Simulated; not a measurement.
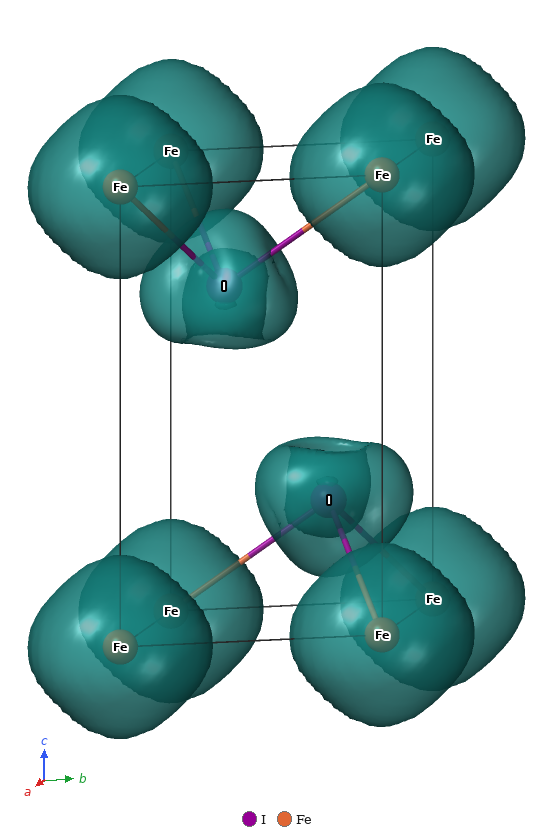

FeI2. Isosurface of the spin density (up minus down) at +0.02 e/Å³ (teal), seen slightly off an axis. Sticks mark near contacts.

Space group P-3m1; not relaxed (largest force 0.6 eV/Å); computed pressure about −3 GPa in this cell; spin-polarised.

These are results of an electronic-structure code, Kohn-Sham DFT of a periodic cell, PBEsol, built-in PAW, not measurements.

The density is the valence pseudo-density of a PAW calculation; it isn't the true density close to the nuclei.

```yaml
crystal:
  lattice:
    - [3.98540, 0.00000, 0.00000]
    - [-1.99270, 3.45146, 0.00000]
    - [0.00000, 0.00000, 6.65877]
  atoms:
    - { symbol: I, position: [0.66667, 0.33333, 0.75000] }
    - { symbol: I, position: [0.33333, 0.66667, 0.25000] }
    - { symbol: Fe, position: [0.00000, 0.00000, 0.00000] }
```

Q: Which atoms carry the moments, and with what signs?

A: The largest spin moments sit on Fe: +3.4 μB in one cell of 3 atoms, with smaller moments on other sites: I (up to +0.16 μB): parallel main moments, as the calculation's own cell holds one site of this kind. The cell of the calculation (3 atoms) carries 4.0 μB of net spin moment.

Cost: the PBEsol single point behind this (3 atoms in its input) took 10 s on 2 threads of Arm Neoverse V2, with a peak memory of 0.47 GiB. Launch command: `dft run input.yaml --threads 2 --pin off --max-ram 5632MiB --backend cpu --events-out ev --progress --plain --runs-dir out`. The host was shared with other jobs. The program was a development build.
